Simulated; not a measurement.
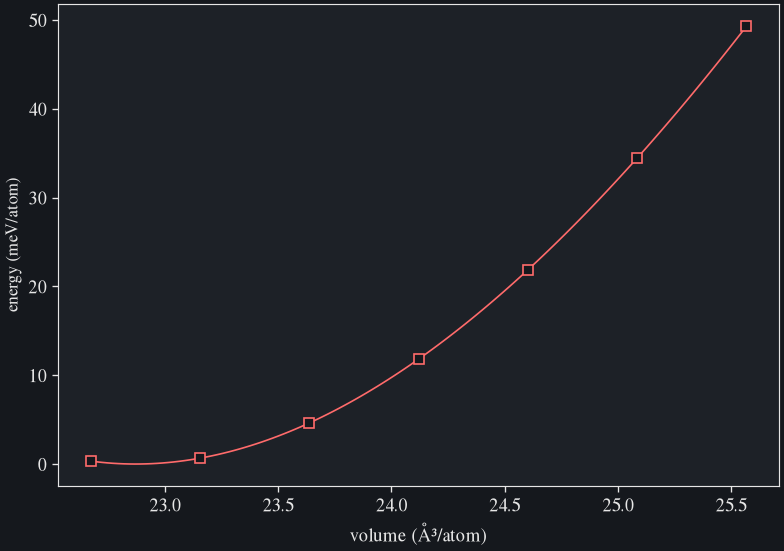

Plotted: energy against volume for GaSb, space group I-4m2 (No. 119).

Structure:
```yaml
crystal:
  lattice:
    - [-2.75343, 2.75343, 1.59071]
    - [2.75343, -2.75343, 1.59071]
    - [2.75343, 2.75343, -1.59071]
  atoms:
    - { symbol: Sb, position: [0.00000, 0.00000, 0.00000] }
    - { symbol: Ga, position: [0.75000, 0.25000, 0.50000] }
```

Computed with an electronic-structure code: plane-wave DFT, no spin polarisation; energies at scaled volumes of the given cell, shape and fractions fixed, counted from the fit's minimum, third-order Birch-Murnaghan fit. Level: PBEsol.

```json
{"setting": "k mesh", "value": "10×10×10"}
{"setting": "occupations", "value": "Fermi–Dirac"}
{"setting": "smearing width", "value": "0.05 eV"}
{"setting": "potentials", "value": "built-in PAW"}
{"setting": "wave cutoff", "value": "420 eV"}
{"setting": "density cutoff", "value": "1680 eV"}
```

This calculation gives: equilibrium volume 22.87 Å³/atom and bulk modulus 61.3 GPa.

Now the level changes from PBEsol to r2SCAN. The second calculation uses wave cutoff 500.0 eV. Predict the effect.

The equilibrium volume rises from 22.87 to 23.46 Å³/atom (+2.6 %) and the bulk modulus falls from 61.3 to 58.4 GPa (−4.7 %).

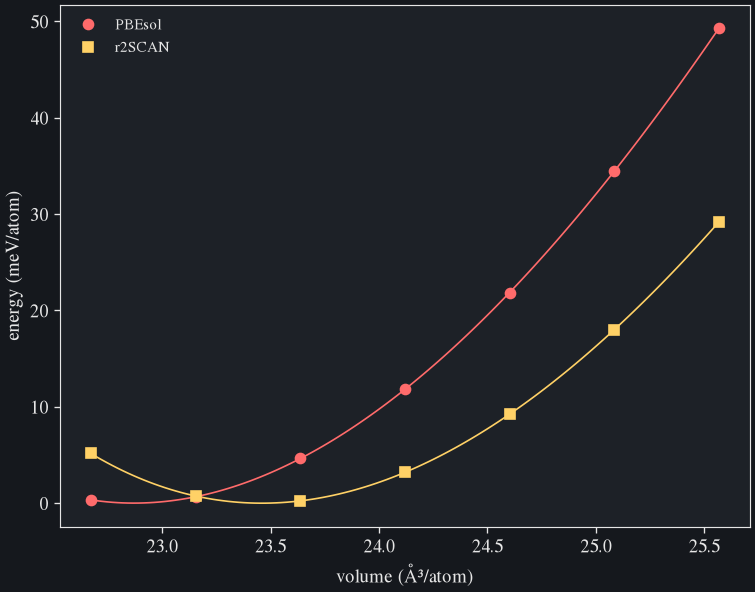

The two results together.

For both, limits of the calculation: the atomic fractions, and in a volume scan the shape, are frozen while scaling, which makes layered, chain and framework solids too stiff.

V0 and the bulk modulus come from third-order Birch–Murnaghan fits.

Wall times with 2 atoms in the input: PBEsol single point (7 runs), 4.4 to 6.5 s each; r2SCAN single point (7 runs), 9.3 to 14 s each; PBEsol equation of state, 36 s; r2SCAN equation of state, 76 s. They ran on 2 threads of Arm Neoverse V1. The times give a sense of scale, and aren't a controlled comparison. The hosts were shared, so the times are rough. The program was a development build.
